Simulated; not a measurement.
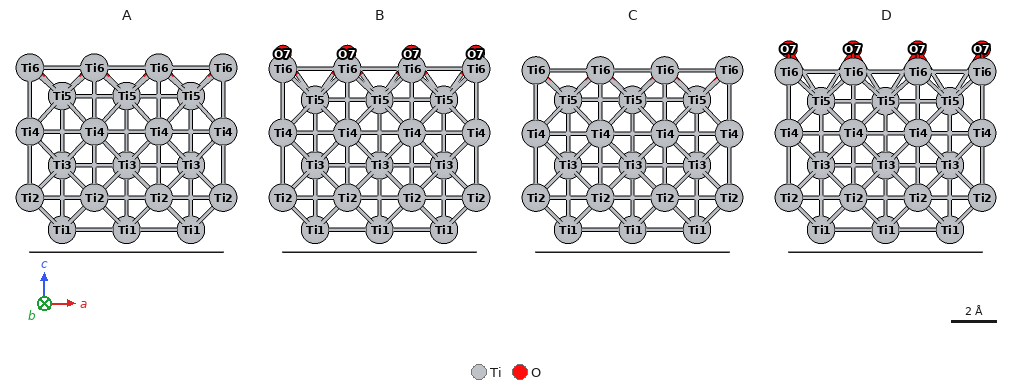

4 geometries from one constrained relaxation of a slab of composition Ti$_{6}$O (cut from the Fm-3m phase), in shuffled order. A ball-and-stick model of the 3 × 1 repeat of the cell, outlined in the plane, without the vacuum, seen along the b axis.

Case: O put at a bridge Ti-Ti site. The slab is the (1 1 0) face of Ti with O on it. 3 atoms are held fixed.

All numbers below come from DFT PBEsol, scalar-relativistic, plane waves, PAW. Settings: plane-wave cutoff 420 eV; k-point mesh 10 × 7 × 1; occupations gaussian; smearing width 0.1 eV; no spin polarisation; dipole correction; atoms relaxed in a fixed cell; force threshold 0.03 eV/Å; at most 70 steps.

**Put them in the order of the run, from the start to the converged end.**

D, B, A, C. They are steps 0, 1, 3, 7, at +2.358 eV per cell of the calculation, +1.132 eV per cell of the calculation, +48.1 meV per cell of the calculation relative to the last. The energy falls by 2.358 eV per cell of the calculation in 7 geometry steps. Largest force component left free by the constraints: 4.7 eV/Å at the start, 0.0048 eV/Å at the end. The largest move is that of O7, 0.78 Å along the normal (−c). Largest moves by element: O 0.78 Å, Ti 0.06 Å. The lattice vectors keep their values. Among the contacts that change: Ti5–O7 2.725 → 2.057 Å, Ti6–O7 2.261 → 2.035 Å, Ti4–Ti6 2.734 → 2.812 Å, Ti3–Ti5 2.856 → 2.915 Å. Bond angles that change, for instance: Ti6–O7–Ti6 127.5° → 170.6°, Ti5–O7–Ti5 63.5° → 88.4°, Ti5–O7–Ti6 67.9° → 86.6°.

Limits of the set-up: the periodic images lie only 2.9 Å apart, so the values are limited by the cell's size.

Run time: the PBEsol relaxation behind this (7 atoms in its input) took 2 min (wall time) on 2 threads of Intel Xeon Platinum 8488C (Sapphire Rapids), with a peak memory of 0.72 GiB. Command: `dft run input.yaml --threads 2 --pin off --max-ram 5120MiB --backend cpu --events-out ev --progress --plain --runs-dir out`. The host was shared with other jobs. The program was a development build.
